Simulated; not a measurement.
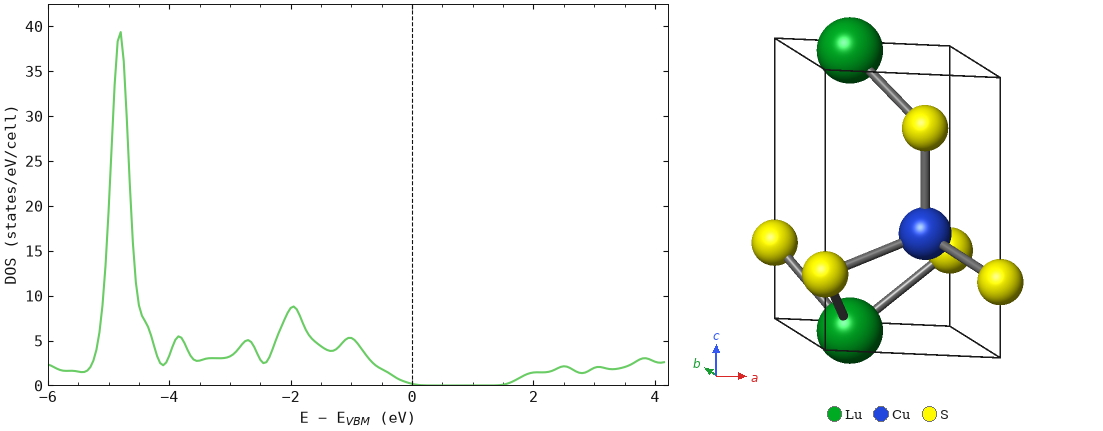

Density of states, beside the structure. Energies are counted from the top of the valence band. The curve is built from the levels of the k mesh with Gaussians 0.3 eV wide, which also blur the band edges.

Input of the run:

```
crystal:
  lattice:
    - [3.8392104216, 0.0, 0.0]
    - [-1.9196052108, 3.3248537556, 0.0]
    - [0.0, 0.0, 6.0693742742]
  atoms:
    - { symbol: Lu, position: [0.3333333333, 0.6666666667, 0.0032573775] }
    - { symbol: Cu, position: [0.6666666667, 0.3333333333, 0.3967011347] }
    - { symbol: S, position: [0.6666666667, 0.3333333333, 0.7727929627] }
    - { symbol: S, position: [0.0, 0.0, 0.2702485251] }
kpoints:
  mp_grid: { grid: [12, 12, 4] }
  band_path:
    path:
      - [0.0, 0.0, 0.0]
      - [0.5, 0.0, 0.0]
      - [0.3333333333, 0.3333333333, 0.0]
      - [0.0, 0.0, 0.5]
      - [0.5, 0.0, 0.5]
      - [0.3333333333, 0.3333333333, 0.5]
      - [0.0, 0.5, 0.5]
    npoints: 1
hamiltonian:
  xc: r2scan
scf:
  occupations: { method: fixed }
  n_extra_bands: 5
output:
  forces: true
  stress: true
  eigenvalues: true
```

Run as:
```bash
dft run input.yaml --threads 2 --pin off --max-ram 2211MiB --backend cpu --events-out ev --progress --plain --runs-dir out
```

Q: Metal or insulator, going by the density of states?

A: There is a gap; over the k points computed it is 1.63 eV (indirect; the smallest direct gap is 2.30 eV).

Q: Where is the tallest peak of the filled states in the window?

A: Within the window shown, the tallest peak of the filled states lies 4.8 eV under the valence-band top, at about 39 states per eV and cell.

Spin-orbit coupling is left out, which matters for Lu.

Run time: the r2SCAN single point behind this (4 atoms in its input) took 17 s (wall time) on 2 threads of Intel Xeon Platinum 8488C (Sapphire Rapids). The host was shared with other jobs. The program was a development build.
